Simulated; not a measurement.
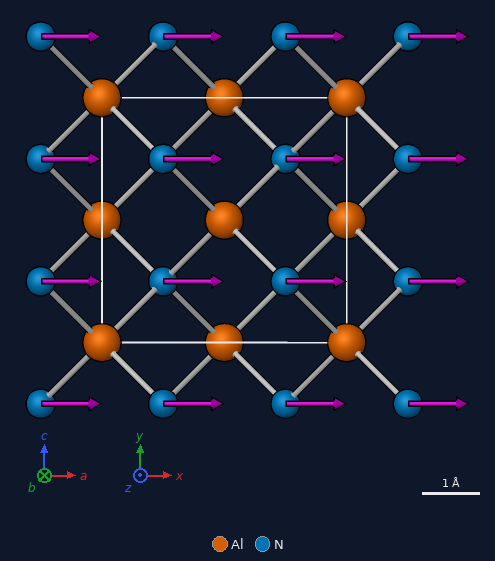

Energy scan for crystalline AlN (F-43m), in which the whole N sublattice is shifted rigidly, along Cartesian [1 0 0], all else fixed. The picture shows the reference cell. The purple arrows give the direction of positive displacement. A ball-and-stick model of the conventional cell (4 times the calculation's cell), seen along the b axis. Lengths and directions refer to the drawn axes.

Level of theory: DFT r2SCAN, scalar-relativistic, plane waves, PAW. Settings: plane-wave cutoff 500 eV; k-point mesh 10 × 10 × 10; occupations gaussian; smearing width 0.05 eV; no spin polarisation. Energies (free energies at the smearing named) are counted from the relaxed crystal.

```
CELL_PARAMETERS angstrom
0.00000 2.18490 2.18490
2.18490 0.00000 2.18490
2.18490 2.18490 0.00000
ATOMIC_POSITIONS crystal
Al 0.00000 0.00000 0.00000
N 0.75000 0.75000 0.75000
```

Give the energy at each point (the displacement: −0.5000, −0.3750, −0.2500, −0.1250, 0.0000, 0.0625, 0.1250, 0.1875, 0.2500, 0.3125, 0.3750, 0.4375, 0.5000 Å).

Answer.
| displacement (Å) | ΔE (meV/cell) |
| --- | --- |
| −0.5000 | 1634 |
| −0.3750 | 976 |
| −0.2500 | 452 |
| −0.1250 | 116 |
| 0.0000 | 0 |
| 0.0625 | 29 |
| 0.1250 | 116 |
| 0.1875 | 258 |
| 0.2500 | 452 |
| 0.3125 | 694 |
| 0.3750 | 976 |
| 0.4375 | 1292 |
| 0.5000 | 1634 |

Points that are alike by symmetry were computed once.

The lowest computed point lies at the displacement 0.00 Å (0 meV/cell). A fit over the points gives a curvature at zero of about 15 eV/Å² per cell. The well is symmetric. At the highest point the shortest interatomic distance is 1.66 Å, against 1.89 Å in the reference. The distortion takes the space group from F-43m to Imm2.

Cost: 9 of the runs behind this (r2SCAN single point; inputs of 2 atoms) took 1.4 to 13 s of wall time each (median 11 s), on 1 to 2 threads of Intel Xeon at 2.5 GHz (Skylake/Cascade Lake) or virtual AMD Turin (Zen 5). Launch command of the longest: `dft run input.yaml --threads 1 --pin off --max-ram 2560MiB --backend cpu --events-out ev --progress --plain --runs-dir out`. The hosts were shared, so the times are rough. The program was a development build.
